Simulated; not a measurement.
```cif
data_structure
_symmetry_space_group_name_H-M 'P 1'
_symmetry_Int_Tables_number 1
_cell_length_a 5.3574
_cell_length_b 5.3574
_cell_length_c 13.1274
_cell_angle_alpha 90.000
_cell_angle_beta 90.000
_cell_angle_gamma 120.000
_cell_volume 326.30
loop_
_atom_site_label
_atom_site_type_symbol
_atom_site_fract_x
_atom_site_fract_y
_atom_site_fract_z
_atom_site_occupancy
Co1 Co 0.83333 0.66667 0.16667 1
Co2 Co 0.50000 0.00000 0.50000 1
Co3 Co 0.16667 0.33333 0.83333 1
Co4 Co 0.33333 0.16667 0.16667 1
Co5 Co 0.00000 0.50000 0.50000 1
Co6 Co 0.66667 0.83333 0.83333 1
Co7 Co 0.83333 0.16667 0.16667 1
Co8 Co 0.50000 0.50000 0.50000 1
Co9 Co 0.16667 0.83333 0.83333 1
Sn1 Sn 0.33333 0.66667 0.16667 1
Sn2 Sn 0.00000 0.00000 0.50000 1
Sn3 Sn 0.66667 0.33333 0.83333 1
Sn4 Sn 0.00000 0.00000 0.00000 1
Sn5 Sn 0.66667 0.33333 0.33333 1
Sn6 Sn 0.33333 0.66667 0.66667 1
S1 S 0.00000 0.00000 0.28300 1
S2 S 0.66667 0.33333 0.61633 1
S3 S 0.33333 0.66667 0.94967 1
S4 S 0.66667 0.33333 0.05033 1
S5 S 0.33333 0.66667 0.38367 1
S6 S 0.00000 0.00000 0.71700 1
```

Space group R-3m (the run itself found C2/m); not relaxed (largest force 0.8 eV/Å); computed pressure about −5 GPa in this cell; the program warned that a starting moment wasn't kept; spin-polarised.

All numbers below come from DFT PBEsol, scalar-relativistic, plane waves, PAW.

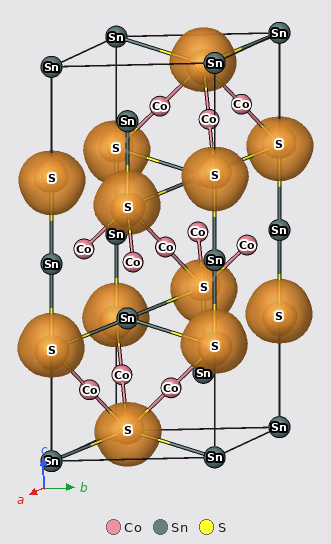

Co₃Sn₂S₂. Isosurface of the ELF at 0.7 (orange), seen slightly off an axis. Only the valence region is drawn (cores and ρ < 0.01 e/Å³ removed). Sticks mark near contacts.

Question: Describe the localisation domains.

Answer: The ELF exceeds this value in six regions wrapped around S (the valence shell of each), counted in one cell of 21 atoms. Regions shared between cells count once. Along the contacts the grid gives the following. Co–S (2.17 Å): the ELF peaks at about 0.80 in the valence shell of S, 0.8 Å from its nucleus, and is about 0.45 at the midpoint. Sn–S (2.85 Å): the ELF peaks at about 0.90 in the valence shell of S, 0.8 Å from its nucleus, and drops to about 0.20 between the two atoms.

Question: Does the calculation make it a metal, or give it a gap?

Answer: It has no gap at the Fermi level in this calculation; for some compounds with open d or f shells that is a failure of the functional, or of the magnetic order tried, and not a property.

The PBEsol single point behind this (7 atoms in its input) needed 2.8 min of wall time on 2 threads of Intel Xeon 6975P-C (Granite Rapids), with a peak memory of 3.3 GiB. Launch command: `dft run input.yaml --threads 2 --pin off --max-ram 6144MiB --backend cpu --events-out ev --progress --plain --runs-dir out`. The host was shared, so the time is rough. The program was a development build.
